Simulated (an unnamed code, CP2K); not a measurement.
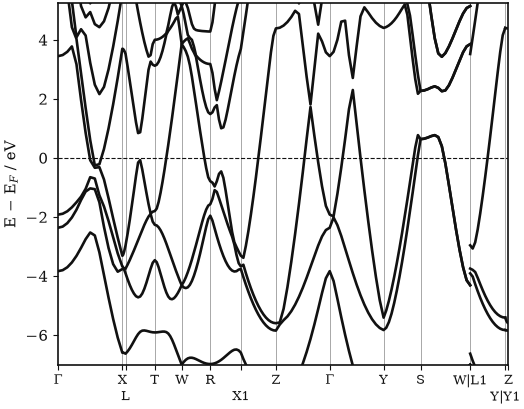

Band structure. Energies are counted from the Fermi level.

Question: Which of these calculations gave it?
A. Ge, space group Imma, 2 atoms in the primitive cell (a = 3.91 Å, b = 3.91 Å, c = 3.91 Å, α = 100.77°, β = 94.74°, γ = 136.93°); PBE
B. CuAl2, space group P4/mmm, 3 atoms in the cell (a = 4.105 Å, c = 2.891 Å (tetragonal axes)); PBEsol
C. MoS2, space group R3m, 3 atoms in the primitive cell (a = 3.160 Å, c = 18.450 Å (hexagonal axes)); PBEsol
D. zincblende GaN, space group F-43m, 2 atoms in the primitive cell (cubic a = 4.507 Å); PBEsol+SOC

Answer: A. A metal: bands cross the Fermi level along this path. At Z the nearest levels lie 5.60 eV below and 4.38 eV above the Fermi level.

Computed with the unnamed code: PBE, unnamed-code PAW, no spin polarisation, no spin-orbit coupling, 11×11×11 k mesh, 420 eV cutoff, Fermi-Dirac smearing of 0.05 eV.

This isn't the form of Ge at room conditions, which is diamond. Bands are joined in order of energy, so crossings between the computed points show as kinks or gaps. In reduced coordinates of the cell that was run, X is (0.323, 0.323, −0.323), L is (0.295, 0.352, −0.295), T is (0, 0.5, 0), W is (0.25, 0.25, 0.25), R is (0.5, 0, 0), X1 is (0.677, −0.323, 0.323), Z is (0.5, −0.5, 0.5), Y is (−0.472, 0.472, 0.472), S is (0, 0, 0.5), L1 is (−0.295, 0.648, 0.295) and Y1 is (0.472, −0.472, 0.528).

Wall times: PBE band structure in the unnamed code (2 atoms), 9.2 s on 2 threads; PBEsol band structure in the unnamed code (3 atoms), 59 s on 2 threads; PBEsol band structure with spin-orbit coupling in the unnamed code (2 atoms), 2.2 min on one thread. They ran on various Arm Neoverse and Intel Xeon processors. Each time covers all that its run computed. The hosts were shared, so the times are rough. The unnamed code was a development build.
